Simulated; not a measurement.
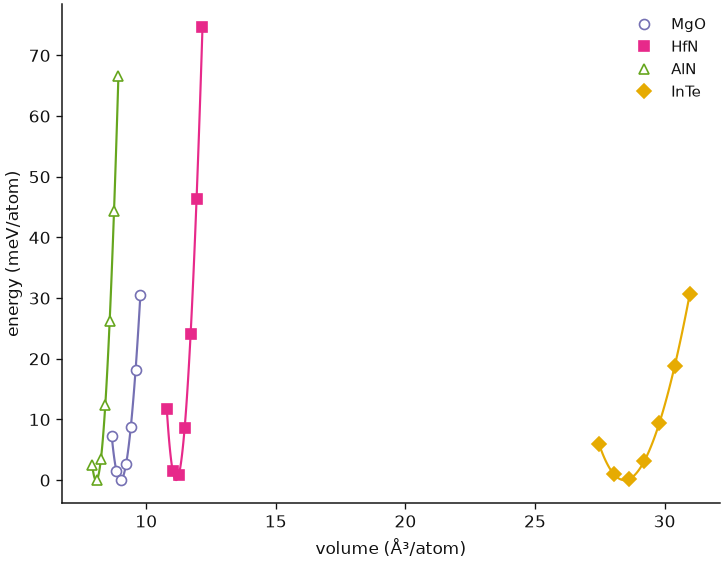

Plotted: energy against volume, with one curve for each compound, for AlN, HfN, InTe and MgO (all in space group Fm-3m (No. 225)).

Method: all-electron LAPW DFT, no spin polarisation; energies at scaled volumes of the given cell, shape and fractions fixed, counted from the fit's minimum, third-order Birch-Murnaghan fit. Level: LDA.

```
   setting                                   value
potentials  all electron LAPW, scalar relativistic
```

Settings that differ: MgO: k mesh 11×11×11, occupations tetrahedron; HfN: k mesh 10×10×10, occupations Fermi–Dirac, smearing width 0.05 eV; AlN: k mesh 11×11×11, occupations Fermi–Dirac, smearing width 0.05 eV; InTe: k mesh 8×8×8, occupations Fermi–Dirac, smearing width 0.05 eV.

> Order the curves by fitted equilibrium volume, smallest first.

AlN 8.067, MgO 9.007, HfN 11.155, InTe 28.455 Å³/atom.

> Order the curves by fitted bulk modulus, smallest first.

InTe 52.2, MgO 172.2, AlN 275.9, HfN 301.5 GPa.

Limits of the calculation: the program warns: tetrahedron derivatives may miss energy slope (MgO).

Time and hardware: 4 timed runs behind this (LDA equation of state; inputs of 2 atoms) took 21 to 84 s of wall time each, on one thread of various AMD EPYC, Arm Neoverse and Intel Xeon processors. The hosts were shared, and the program was a development build.
